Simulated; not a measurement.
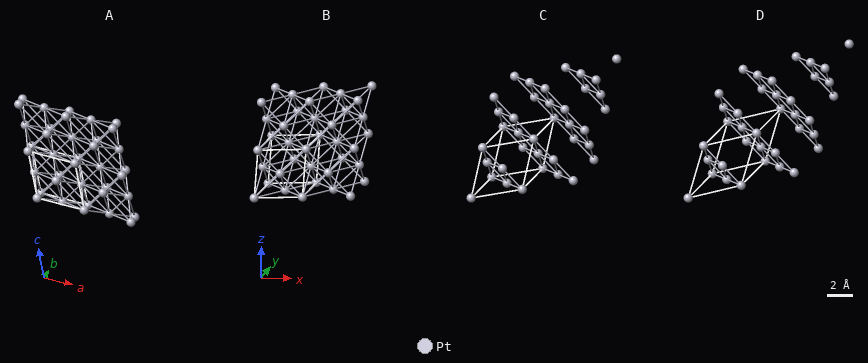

Frames of a one-coordinate scan of crystalline Pt (Fm-3m). x, y and z are the Cartesian axes of the input. A ball-and-stick model of the conventional cell (4 times the calculation's cell), repeated 2 × 1 × 2 with one cell outlined, seen slightly off an axis. Lengths and directions refer to the drawn axes.

All numbers below come from DFT r2SCAN, scalar-relativistic, plane waves, PAW. Settings: plane-wave cutoff 500 eV; k-point mesh 24 × 24 × 24; occupations gaussian; smearing width 0.15 eV; no spin polarisation. Energies (free energies at the smearing named) are counted from the cell as listed in its source, which wasn't relaxed.

Q: What is being scanned?

A: The ratio of the cell's length along [111] to its lengths across, counted as 1 for the reference, is changed at fixed volume (a trigonal path), with the atoms kept at their fractional coordinates. In the frames the relative ratio is 0.60 (A), 1.20 (B), 1.70 (C), 2.00 (D). Their energies are 752 meV/atom, 194 meV/atom, 2426 meV/atom, 4957 meV/atom.

Run times: 9 of the runs behind this (r2SCAN single point) took 11 to 42 s of wall time each (median 31 s), on one thread of Intel Xeon Platinum 8259CL (Skylake/Cascade Lake). The hosts were shared with other jobs. The program was a development build.
